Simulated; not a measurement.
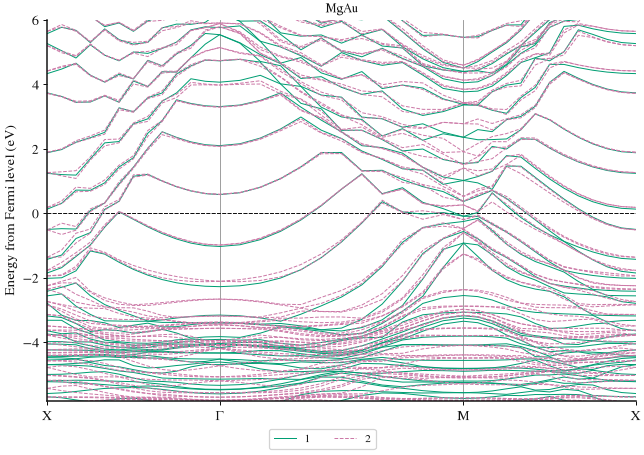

Band structures of a (100) slab cut from MgAu (Pm-3m), ended by Au above and Mg below, 8 atoms in the cell, by two methods on the same cell. Each is counted from its own Fermi level.

> Which curve is which? The methods: PBE+SOC, PBE.

1 is PBE; 2 is PBE+SOC. PBE gives a metal and PBE+SOC gives a metal. Spin-orbit coupling splits levels that are degenerate without it.

Settings. PBE: DFT PBE, scalar-relativistic, plane waves, PAW, no spin polarisation, 11×11×1 k mesh, 420 eV cutoff, Gaussian smearing of 0.1 eV. PBE+SOC: DFT PBE, spin-orbit coupling, plane waves, PAW, 11×11×1 k mesh, 420 eV cutoff, Gaussian smearing of 0.1 eV.

Run times: of two timed runs behind this (inputs of 8 atoms), the shorter took 89 s of wall time and the longer 12 min, on 2 threads of Arm Neoverse V1. The hosts were shared, and the program was a development build.
